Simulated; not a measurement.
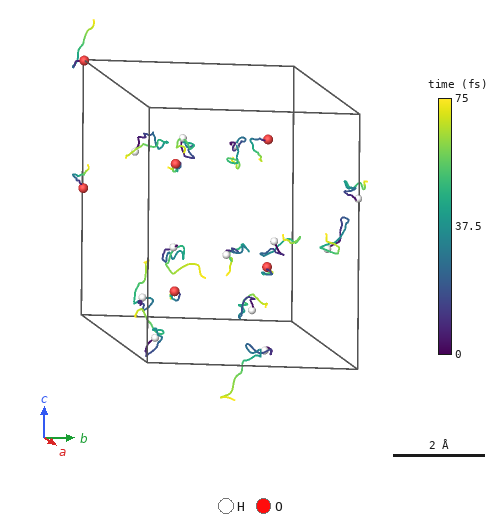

A Born-Oppenheimer molecular dynamics run of an 18-atom cell of H2O (set up in P4_2nm), 75 fs long. Lines trace each atom's path, coloured by time; spheres stand at the starting positions. Seen slightly off an axis in the reduced simulation cell.

All numbers below come from DFT PBE+D3(BJ), scalar-relativistic, plane waves, PAW. Run with plane-wave cutoff 420 eV; k-point mesh 2 × 2 × 2; Fermi-Dirac smearing 0.155 eV; volume 1.06 times that of the reference cell; Langevin thermostat (NVT); set temperature 1800 K; time step 0.5 fs; friction 0.05 per fs.

Input
```yaml
crystal:
  lattice:
    - [0.0, -3.4137583088, 3.3034894761]
    - [-3.4137583088, 0.0, 3.3034894761]
    - [-3.4137583088, -3.4137583088, -3.3034894761]
  atoms:
    - { symbol: H, position: [0.33030621, 0.33030621, 0.33502214] }
    - { symbol: H, position: [0.6636395433, 0.6636395433, 0.0016888067] }
    - { symbol: H, position: [0.9969728767, 0.9969728767, 0.6683554733] }
    - { symbol: H, position: [0.22008731, 0.22008731, 0.11458434] }
    - { symbol: H, position: [0.5534206433, 0.5534206433, 0.7812510067] }
    - { symbol: H, position: [0.8867539767, 0.8867539767, 0.4479176733] }
    - { symbol: H, position: [0.1071917767, 0.7765350767, 0.0581365733] }
    - { symbol: H, position: [0.44052511, 0.10986841, 0.72480324] }
    - { symbol: H, position: [0.7738584433, 0.4432017433, 0.3914699067] }
    - { symbol: H, position: [0.7765350767, 0.1071917767, 0.0581365733] }
    - { symbol: H, position: [0.10986841, 0.44052511, 0.72480324] }
    - { symbol: H, position: [0.4432017433, 0.7738584433, 0.3914699067] }
    - { symbol: O, position: [0.33627348, 0.33627348, 0.66372652] }
    - { symbol: O, position: [0.6696068133, 0.6696068133, 0.3303931867] }
    - { symbol: O, position: [0.0029401467, 0.0029401467, 0.9970598533] }
    - { symbol: O, position: [0.33627348, 0.33627348, 0.16372652] }
    - { symbol: O, position: [0.6696068133, 0.6696068133, 0.8303931867] }
    - { symbol: O, position: [0.0029401467, 0.0029401467, 0.4970598533] }
basis:
  ecutwfc: 420
kpoints:
  mp_grid: { grid: [2, 2, 2], shift: [0.5, 0.5, 0.5] }
hamiltonian:
  xc: pbe
  dispersion: d3bj
scf:
  occupations: { method: fermi_dirac, width: 0.1551 }
  lower_state_search: "off"
  convergence: { dr2_threshold: 1.0e-07 }
output:
  forces: true
  stress: true
md:
  timestep: 0.5
  n_steps: 150
  ensemble: nvt_langevin
  temperature: 1800.0
  initial_velocities: maxwell_boltzmann
  seed: 31989
  friction: 0.05
```

Run as
```bash
dft run input.yaml --threads 4 --pin off --max-ram 5120MiB --backend cpu --events-out ev --progress --plain --runs-dir out
```

**Describe the motion.**

Root-mean-square distances from the starting positions over the second half, with the common drift of all atoms taken out: H 0.54 Å, O 0.43 Å. The heavy atoms stay within a fraction of a molecule's size of their starting places; so short a run doesn't tell a liquid from a solid.

The PBE+D3(BJ) dynamics run behind this (18 atoms in its input) took 84 s (wall time) on 4 threads (processor not recorded). The program was a development build.
